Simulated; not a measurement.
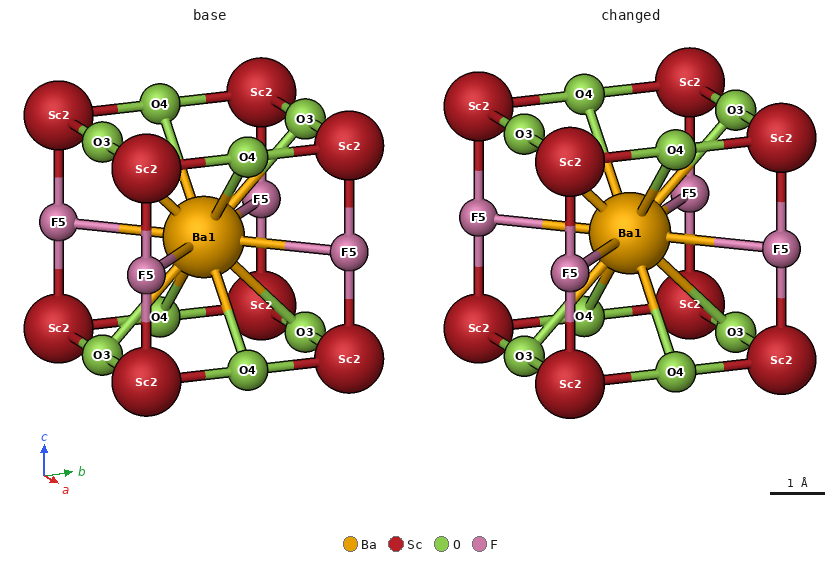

Left: crystalline BaScO2F (built on the database structure type) at its r2SCAN-relaxed geometry. Right: the same structure after one change, at the same scale. A ball-and-stick model of the cell of the calculation, seen slightly off an axis.

These are results of an electronic-structure code, DFT, PBE, plane waves, PAW, not measurements. Set-up: plane-wave cutoff 420 eV; k-point mesh 6 × 6 × 6; occupations fermi dirac; smearing width 0.02 eV; no spin polarisation.

Q: What was changed?

A: All lengths are scaled by +4.2 % (volume +13.2 %). The atoms were relaxed with r2SCAN under that strain, and this is a single point on that geometry.

Q: What does the change do?

A: Some distances before and after: Ba–F 2.944 → 3.069 Å, Ba–O 2.943 → 3.068 Å, O–Sc 2.082 → 2.170 Å, F–Sc 2.081 → 2.169 Å. The space group stays P4/mmm (No. 123). Energy change: +48.5 meV per atom. The pressure goes from 2.7 to −9.4 GPa. The principal stresses (compression positive) are −8.5 GPa along c and −9.8 GPa across it. All forces vanish by symmetry. The band gap: 3.14 eV before, 2.83 eV after.

Of two timed runs behind this (PBE single point; inputs of 5 atoms), the shorter took 2.7 s of wall time and the longer 2.8 s, on 4 threads of Arm Neoverse V1. Launch command: `dft run input.yaml --threads 4 --pin off --max-ram 4608MiB --backend cpu --events-out ev --progress --plain --runs-dir out`. The hosts were shared, and the program was a development build.
